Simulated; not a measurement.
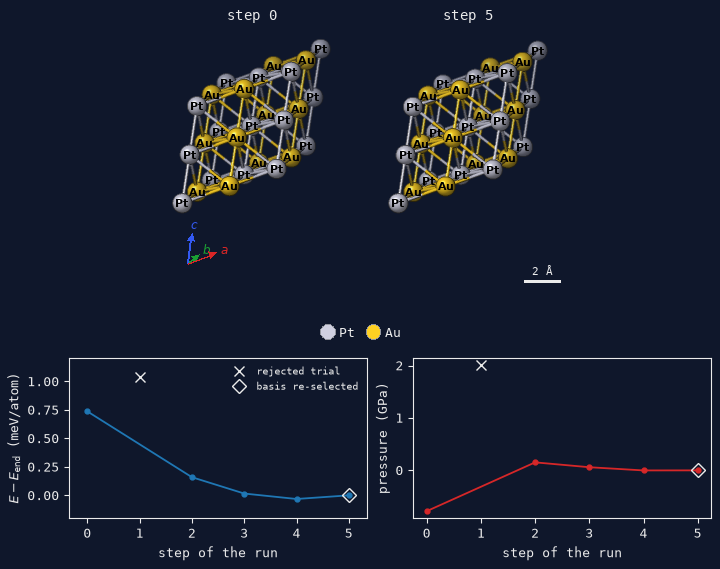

First and last geometry of a relaxation of solid PtAu (set up in P4/mmm), with the history of the run. A ball-and-stick model of the cell of the calculation, seen slightly off an axis.

Case: 4 of 8 Au sites taken by Pt, cell and atoms relaxed.

Method: DFT PBE, scalar-relativistic, plane waves, PAW. Set-up: plane-wave cutoff 420 eV; k-point mesh 8 × 8 × 8; occupations gaussian; smearing width 0.1 eV; no spin polarisation; cell and atoms relaxed; force threshold 0.015 eV/Å; at most 60 steps.

**Read the history and describe the run.**

It converged. The atoms keep their places relative to the cell (all moves are under 0.005 Å). Cell: a = b 5.747 → 5.757 Å (+0.2 %), c 5.747 → 5.706 Å (−0.7 %), α 60.0° → 60.3°, β 60.0° → 60.3°, γ 60.0° → 59.4°. Volume −0.4 %. Near-neighbour distances that change, for instance: Pt–Pt 2.874 → 2.853 Å, Au–Au 2.874 → 2.853 Å, Au–Pt 2.874 → 2.878 Å. The space group stays P4/mmm (No. 123). The energy falls by 0.7 meV per atom in 3 accepted moves (5 points after the start). All forces vanish by symmetry, so only the cell relaxes. Pressure: −0.78 GPa at the start and 0.00 GPa at the end. The line search rejected the trial step at point 1 of the run. The SCF was repeated once at an unchanged geometry on a basis and grid sized afresh for the cell, which shifted the energy by less than 0.05 meV per atom at most.

The PBE cell relaxation behind this (8 atoms in its input) took 3.4 min of wall time on one thread of Intel Xeon Platinum 8488C (Sapphire Rapids), with a peak memory of 0.78 GiB. Launch command: `dft run input.yaml --threads 1 --pin off --max-ram 2560MiB --backend cpu --events-out ev --progress --plain --runs-dir out`. The host was shared, so the time is rough. The program was a development build.
